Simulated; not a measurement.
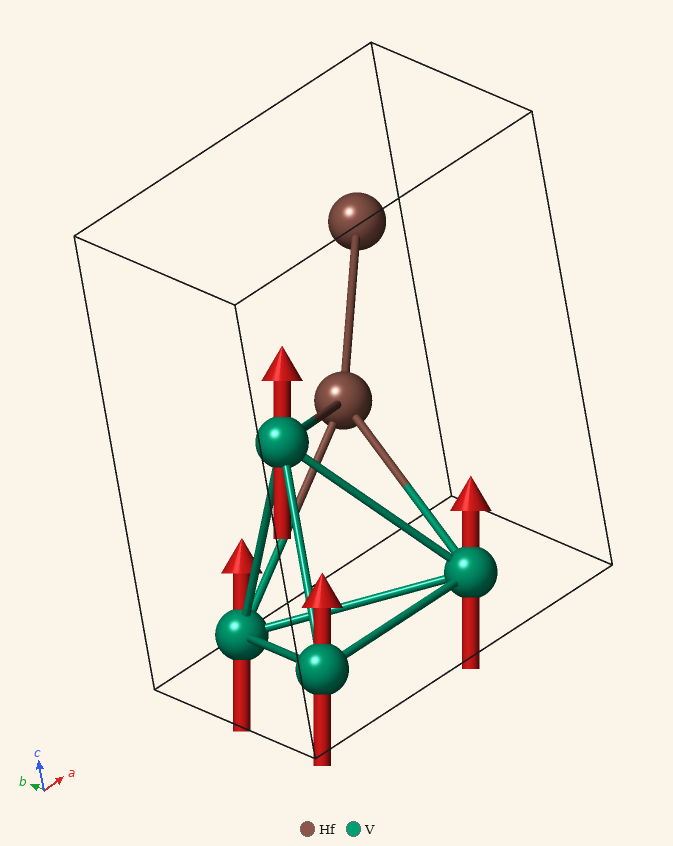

We look at a ball-and-stick model of the crystal slightly off an axis. The box is the simulation cell; atoms on or close to its faces, edges and corners are drawn wherever they repeat. Arrows are the site magnetic moments above 0.25 μB; longer means larger, and red and blue are up and down (without spin-orbit coupling the axis itself is arbitrary).

This is the state reached for HfV2. Setup: DFT PBE, scalar-relativistic, plane waves, PAW; an energy cutoff of 420 eV, 8×8×8 k-points, Gaussian smearing of 0.05 eV, collinear spins.

Read the magnetic state from the picture.

Ferromagnetic (within this cell). Site moments: 4 V +0.5 μB. The net spin moment of the whole cell is 3.1 μB, including what lies between the atoms and on sites without an arrow.

The initial geometry was a structure as deposited in the Crystallography Open Database. The cell was then strained or its atoms displaced on purpose. A calculation with the program used it as input.

At this level of theory the run's own cell isn't at rest (stretched, at -11 GPa), so its distances can differ from those at equilibrium, the more so the softer the solid, and its magnetic state may change on relaxation.

Run time: the PBE single point behind this (6 atoms in its input) needed 12 s of wall time on 4 threads of Arm Neoverse V2, with a peak memory of 0.7 GiB. Command: `dft run input.yaml --threads 4 --pin off --max-ram 7168MiB --backend cpu --events-out ev --progress --plain --runs-dir out`. The host was shared with other jobs. The program was a development build.
